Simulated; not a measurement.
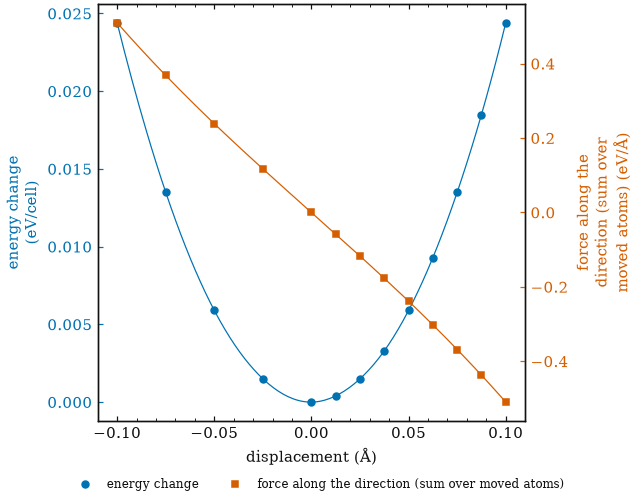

How it was computed, with an electronic-structure code: all atoms of one element of a crystal moved along a line, all else fixed, by plane-wave density functional theory with PAW datasets, free energies less that of the undisturbed cell; scalar-relativistic. Level: PBE, no spin polarisation.

- wave cutoff: 420 eV
- k mesh: 8×8×8
- occupations: Gaussian
- smearing width: 0.05 eV
- k shift: (0, 0, 0) (mesh steps)
- start: relaxed
- moved element: O
- direction: (0, 1, 0) (Cartesian unit vector)

Structure:
```
CELL_PARAMETERS angstrom
0.00000 2.54881 2.54881
2.54881 0.00000 2.54881
2.54881 2.54881 0.00000
ATOMIC_POSITIONS crystal
Hf 0.00000 0.00000 0.00000
O 0.25000 0.25000 0.25000
O 0.75000 0.75000 0.75000
```

Caption: Energy change and force along the direction (sum over moved atoms) against displacement for HfO₂, space group Fm-3m (No. 225).

The points at displacement −0.075, −0.025, 0.05 and 0.1 follow from computed ones by symmetry.

The energy change is 0.0244 eV/cell at displacement −0.1000 Å and 0.0244 eV/cell at 0.1000 Å; the lowest computed point is at displacement 0.0000 Å (0.0000 eV/cell). The force along the direction (sum over moved atoms) falls from 0.51 eV/Å at displacement −0.1000 Å to −0.51 eV/Å at 0.1000 Å, and changes sign near 0.000 Å. The harmonic force constant k (E = k x²/2 near the start) is 4.66 eV/Å².

Timing: 9 of the runs behind this (PBE single point; inputs of 3 atoms) took 1.6 to 5 s of wall time each (median 3.9 s), on one thread of Intel Xeon Platinum 8259CL (Skylake/Cascade Lake). Launch command: `dft run input.yaml --threads 1 --pin off --max-ram 2560MiB --backend cpu --events-out ev --progress --plain --runs-dir out`. The hosts were shared with other jobs. The program was a development build.
